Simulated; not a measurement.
**ZnCd$_{3}$S$_{4}$: density, localisation and related maps**

Input file:

```
crystal:
  lattice:
    - [5.7531711115, 0.0, 0.0]
    - [0.0, 5.7531711115, 0.0]
    - [0.0, 0.0, 5.7531711115]
  atoms:
    - { symbol: Zn, position: [0.0, 0.0, 0.0] }
    - { symbol: Cd, position: [0.0, 0.5, 0.5] }
    - { symbol: Cd, position: [0.5, 0.5, 0.0] }
    - { symbol: Cd, position: [0.5, 0.0, 0.5] }
    - { symbol: S, position: [0.7635161555, 0.7635161555, 0.2364838445] }
    - { symbol: S, position: [0.7635161555, 0.2364838445, 0.7635161555] }
    - { symbol: S, position: [0.2364838445, 0.7635161555, 0.7635161555] }
    - { symbol: S, position: [0.2364838445, 0.2364838445, 0.2364838445] }
kpoints:
  mp_grid: { grid: [4, 4, 4] }
  band_path:
    path: [[0.0, 0.0, 0.0], [0.0, 0.5, 0.0], [0.5, 0.5, 0.0], [0.5, 0.5, 0.5]]
    npoints: 1
hamiltonian:
  xc: hse06
scf:
  occupations: { method: fixed }
  n_extra_bands: 6
output:
  forces: true
  stress: true
  eigenvalues: true
  write_density: true
  write_potential: true
  elf: true
  volumetric_format: npy
```

Run with:

```sh
dft run input.yaml --threads 4 --pin off --max-ram 5529MiB --backend cpu --events-out ev --progress --plain --runs-dir out
```

Below, planes, directions and counts refer to the conventional cell (a = 5.75 Å, b = 5.75 Å, c = 5.75 Å, α = 90.00°, β = 90.00°, γ = 90.00°).

Space group P-43m; a cell that goes back to a database of computed crystals (as listed there, or changed since), not necessarily the ambient phase; started from the database structure prototype, which need not be the ambient phase.

These are results of DFT, HSE06, plane waves, PAW, not measurements.

In a PAW calculation such maps are meaningful between the atoms, not at the nuclei.

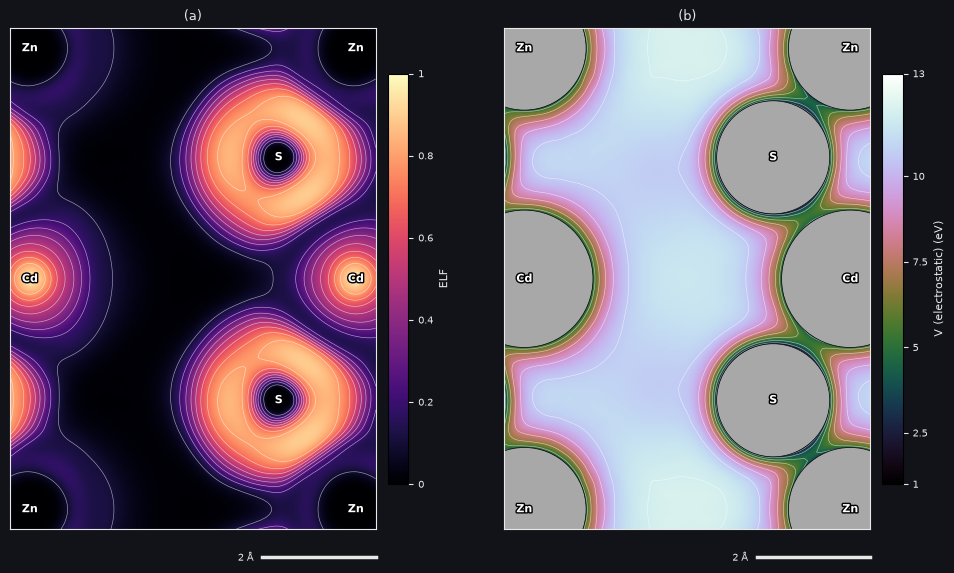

Figure 1. (a) electron localisation function; (b) electrostatic potential energy of an electron on the (110) plane of the conventional cell. Grey discs cover the atomic cores in the potential map.

**What does the map show?**

- The section cuts through Zn, Cd and S sites.
- Zn–S (2.36 Å): the ELF peaks at about 0.90 in the valence shell of S, 0.8 Å from its nucleus, and is about 0.55 at the midpoint.
- Cd–S (2.54 Å): the ELF peaks at about 0.90 in the valence shell of S, 0.8 Å from its nucleus, and is about 0.35 at the midpoint.
- The features right at Cd lie inside the PAW spheres, where the map follows smoothed inner orbitals and isn't to be read closely.
- Outside the cores the potential energy rises away from the atoms and is highest about 2.4 Å from the nearest atoms; its zero is arbitrary.

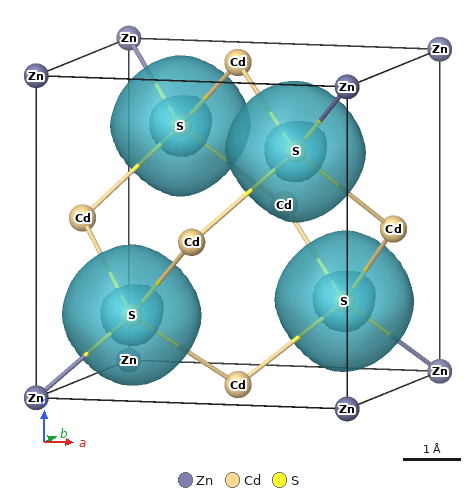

Figure 2. Isosurface of the ELF at 0.7 (cyan), seen slightly off an axis. Core shells and regions of very low density are left out. Sticks mark near contacts.

**Identify the bonds, lone pairs and shells in this picture.**

At this value the surface marks out four regions wrapped around S (the valence shell of each), counted in one cell of 8 atoms. Any copies at cell faces, edges or corners count once.

**Does the calculation give a band gap?**

It is gapped, with a Kohn–Sham gap of 2.3 eV at the computed k-points (the band edges may lie off the mesh, which would make the gap smaller).

The HSE06 single point behind this (8 atoms in its input) needed 1.8 min (wall time) on 4 threads of Arm Neoverse V2, with a peak memory of 3.6 GiB. The host was shared, so the time is rough. The program was a development build.
